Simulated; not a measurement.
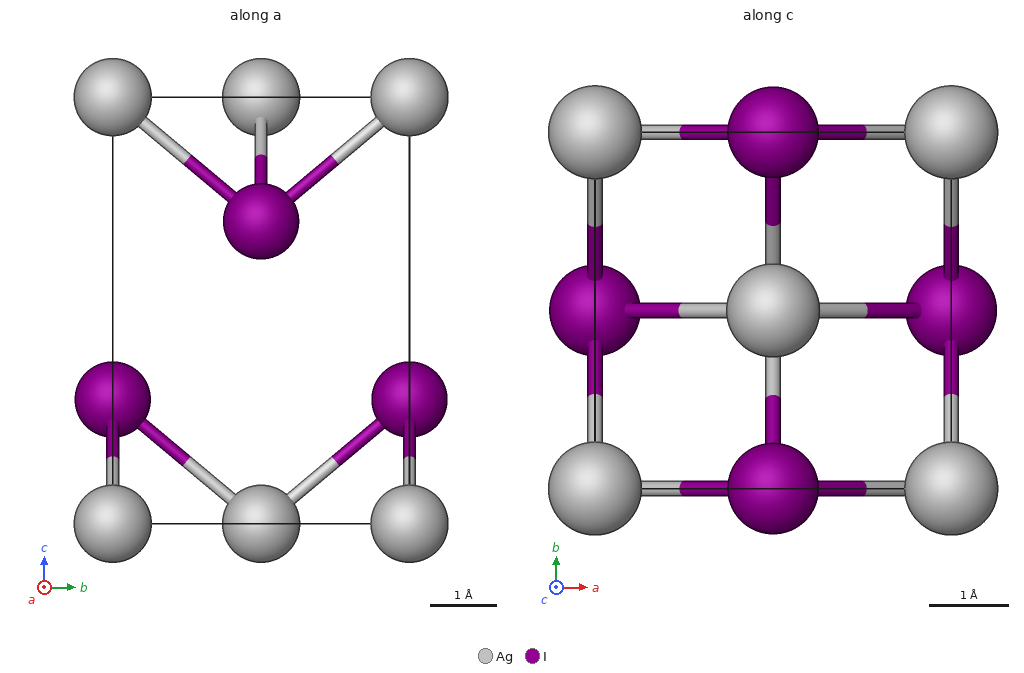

Crystal structure, ball-and-stick style, seen along the a axis and along the c axis. The parallelepiped is the conventional unit cell.

AgI, space group P4/nmm (No. 129), a = 4.51 Å, b = 4.51 Å, c = 6.49 Å, α = 90.00°, β = 90.00°, γ = 90.00°.

All computed values are from the program, DFT PBE, spin-orbit coupling, plane waves, PAW. Settings: E_cut = 420 eV, a 4×4×4 k-point grid, Gaussian smearing of 0.05 eV, no moments seeded, so the run stays non-magnetic, spinor wavefunctions.

> Is the electronic structure metallic or gapped?

A semiconductor at this level, with a gap of 1.10 eV on the k-mesh (the true edges may lie between mesh points, so the gap can be somewhat smaller).

> What pressure does the calculation give for this cell?

The computed pressure is -0.2 GPa (stretched: it would shrink).

The model was built from a structure as deposited in the Crystallography Open Database. Earlier steps of the study may have refined or changed the cell and positions. It was run through an electronic-structure code as a DFT input.

The PBE single point with spin-orbit coupling behind this (4 atoms in its input) took 37 s of wall time on 8 threads of Arm Neoverse V1, with a peak memory of 1.6 GiB. The host was shared with other jobs. The program was a development build.
